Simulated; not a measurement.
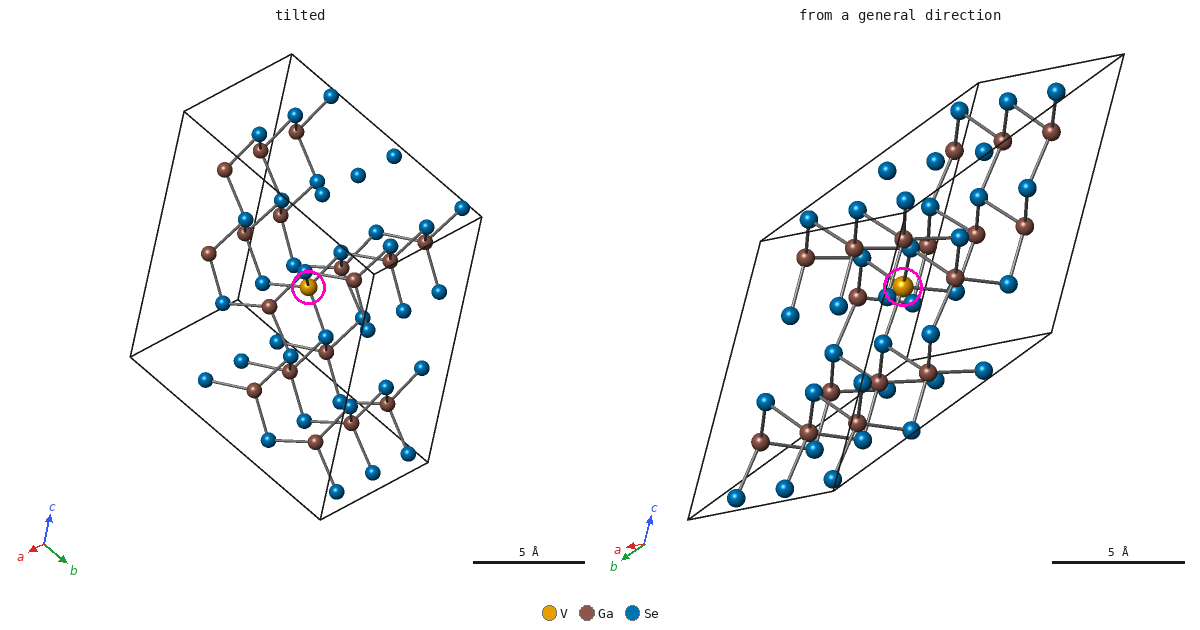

Structure drawing (ball-and-stick), viewed slightly off an axis and from a general direction. The edges of the supercell are marked. The host is Ga2Se3, in a cell of 45 sites, and the cell carries a charge of +1. A ring marks the defect's site.

> What kind of defect was put in?

Vanadium on a gallium site (a substitutional impurity). It is bonded to four Se in a tetrahedral arrangement at about 2.3 to 2.4 Å.

Method: DFT PBEsol, scalar-relativistic, plane waves, PAW; 420 eV cutoff, a 2×2×2 k-point grid, Gaussian smearing of 0.01 eV, collinear spins.

> Does the calculation give a net moment?

Yes, a net moment of 1.9 μB per cell in this solution.

The atoms were relaxed in the host's cell with DFT PBEsol, scalar-relativistic, plane waves, PAW.

Cost: the PBEsol relaxation behind this (45 atoms in its input) took 3.7 min of wall time on 4 threads of Intel Xeon 6975P-C (Granite Rapids), with a peak memory of 7.4 GiB. The machine was shared with other jobs. The program was a development build.
